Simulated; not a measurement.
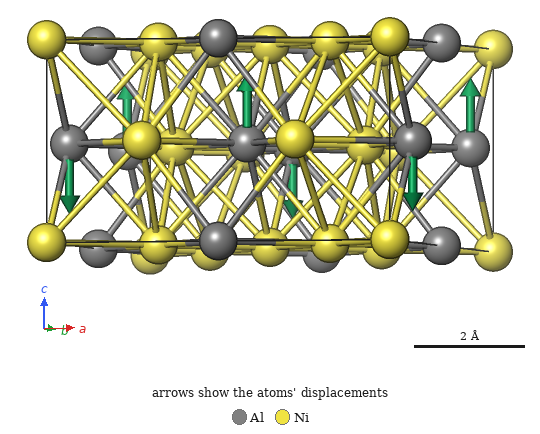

One vibrational mode of a crystal of Al3Ni5 at the zone centre. Displacements are drawn as green arrows; their common scale and sign are arbitrary. Style: ball-and-stick. Shown: the conventional cell (2 times the calculation's cell), from a free direction. Lengths and directions refer to the drawn axes.

Level of theory: DFT LDA, scalar-relativistic, plane waves, PAW. (plane-wave cutoff 420 eV; k-point mesh 8 × 8 × 10; occupations fermi dirac; smearing width 0.15 eV; no spin polarisation)

The frequencies depend somewhat on the k-mesh and the smearing.

Question: What mode is this, and where does it lie in the spectrum?

Answer: This is the B₃g mode at 326 cm⁻¹, optical level 15 of 21, counted from below, Raman-active by symmetry. The Al (2b) and Ni (2a) and Ni (4e) and Ni (4h) atoms stay at rest; all motion is along c; atoms of one kind move against one another, with no net shift of their sublattice.

Limits of the set-up: an element that often carries a moment was run without spin polarisation.

Cost: the LDA phonon run behind this took 5.7 min (wall time) on 4 threads of AMD EPYC 9R45 (Zen 5), with a peak memory of 3.4 GiB. The command was `dft run input.yaml --threads 4 --pin off --max-ram 12288MiB --backend cpu --events-out ev --progress --plain --runs-dir out`. The host was shared with other jobs. The program was a development build.
